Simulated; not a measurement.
## Electronic structure of Ir in real space

The calculation's input:

```
crystal:
  lattice:
    - [12.23845525, 0.0, 0.0]
    - [0.0, 2.23343126, 0.0]
    - [0.0, 0.0, 7.1930008]
  atoms:
    - { symbol: Ir, position: [0.25, 0.0, 0.1639884], spin: 1.0 }
    - { symbol: Ir, position: [0.75, 0.0, 0.8360116], spin: 1.0 }
basis:
  ecutwfc: 420
kpoints:
  mp_grid: { grid: [4, 18, 6] }
hamiltonian:
  xc: pbesol
scf:
  occupations: { method: gaussian, width: 0.1 }
  lower_state_search: "off"
output:
  forces: true
  stress: true
  eigenvalues: true
  populations: true
  write_density: true
  write_potential: true
  elf: true
  volumetric_format: npy
magnetization:
  spin_polarized: true
```

Launched as:

```sh
dft run input.yaml --threads 1 --pin off --max-ram 2560MiB --backend cpu --events-out ev --progress --plain --runs-dir out
```

Below, planes, directions and counts refer to the conventional cell (a = 12.24 Å, b = 2.23 Å, c = 7.19 Å, α = 90.00°, β = 90.00°, γ = 90.00°).

Space group Pmma; a structure from a database of computed crystals, not necessarily the ambient phase; spin-polarised.

Theory: DFT PBEsol, scalar-relativistic, plane waves, PAW.

Core electrons are frozen (PAW), and the valence fields are smoothed inside the atomic spheres.

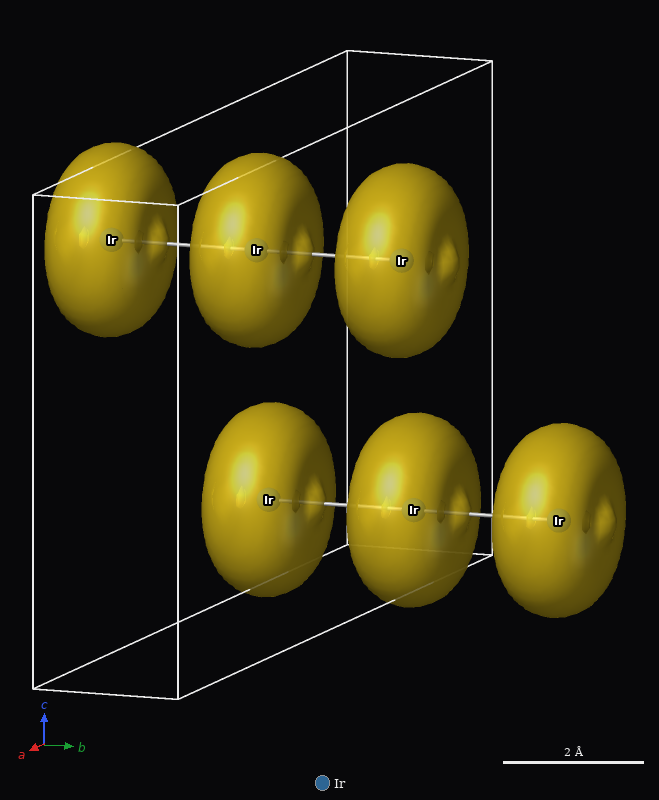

Figure 1. Isosurface of the magnetisation density (up minus down) at +0.015 e/Å³ (yellow), seen slightly off an axis. Sticks mark near contacts.

Describe the spin distribution.

Answer. The spin density sits on Ir: +0.4 μB (×2) in one cell of 2 atoms: parallel moments (a ferromagnetic arrangement) in this solution. The cell of the calculation (2 atoms) carries 1.1 μB of net spin moment.

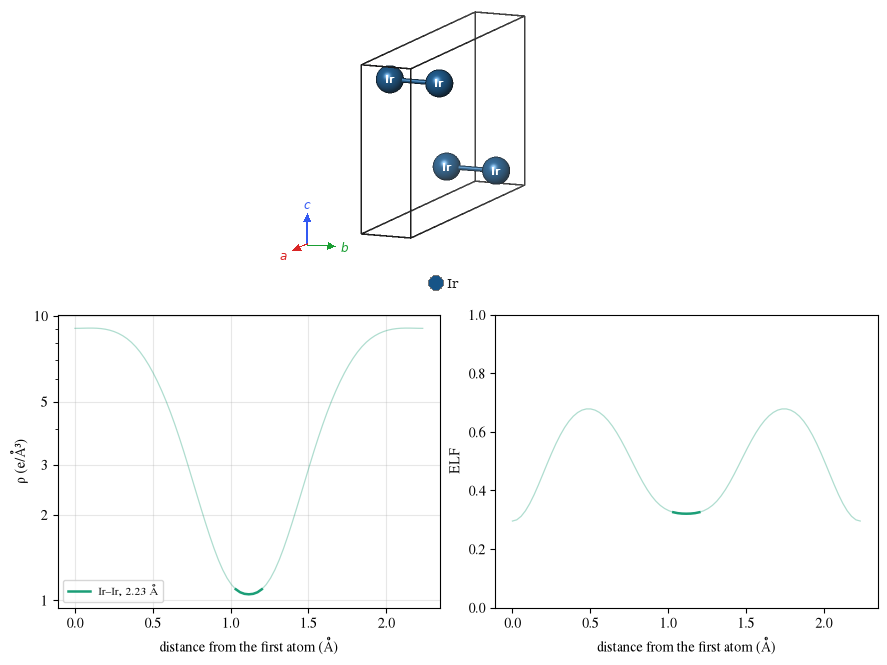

Figure 2. Valence pseudo-density and ELF along straight lines between neighbouring atoms. Thin, pale parts lie inside the atomic spheres. The structure is drawn too.

What can be read from the curves?

Answer. Ir–Ir (2.23 Å): the density is about 1.1 e/Å³ at the midpoint; the ELF is about 0.30 at the midpoint.

Metal or insulator at this level of theory?

Answer. It has no gap at the Fermi level at this level of theory.

The PBEsol single point behind this (2 atoms in its input) took 3.3 min on one thread of Intel Xeon at 2.5 GHz (Skylake/Cascade Lake), with a peak memory of 0.93 GiB. The host was shared, and the program was a development build.
